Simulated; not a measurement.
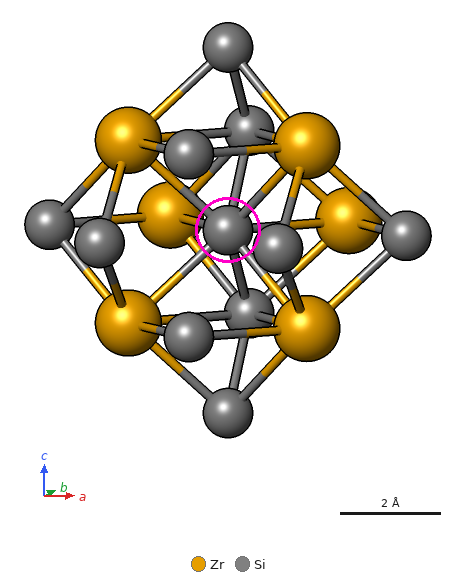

Perfect ZrSi$_{2}$. Style: ball-and-stick. Shown: the atoms within 3.8 Å of one point, slightly off an axis.

Theory: DFT PBE, scalar-relativistic, plane waves, PAW. Settings: plane-wave cutoff 420 eV; k-point mesh 4 × 3 × 4; occupations gaussian; smearing width 0.1 eV; no spin polarisation. The cell is small and the k-mesh coarse, so the numbers are rough. The axes drawn are those of the host's conventional cell.

A silicon atom is replaced by aluminium at the ringed place, in charge state 0. The supercell has 30 sites, and the atoms are relaxed at the host's cell.

> How do the neighbours respond?

In the host the Si atom has 2 Si at 2.42 Å, 4 Zr at 2.72 Å; the Al atom ends with 2 Si at 2.49 Å, 4 Zr at 2.74 Å. Of the host's atoms, a zirconium atom moves furthest from its site, by 0.07 Å. The Al atom itself moves 0.18 Å from where it was put. Relaxing the atoms from the host's sites lowers the energy by 0.14 eV. At a tolerance of 0.02 Å the relaxed supercell has space group C2.

The relaxed defect, seen from the same direction:

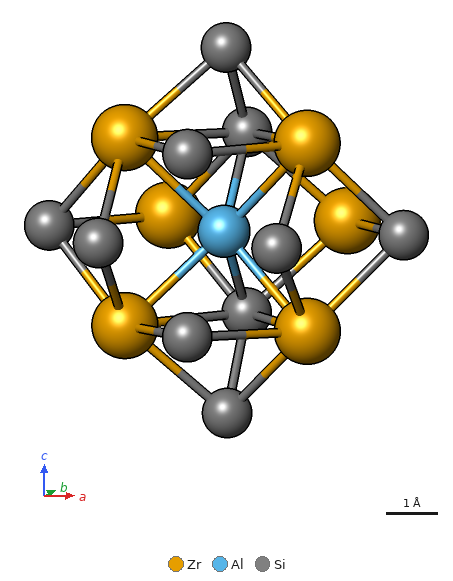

Wall-clock times with 30 atoms in the input, where recorded: PBE single point, 29 s on 4 threads of Arm Neoverse V1; PBE relaxation, 4.5 min on 4 threads of Arm Neoverse V2. The times give a sense of scale, and aren't a controlled comparison. The machines were shared, so the times are rough. The program was a development build.
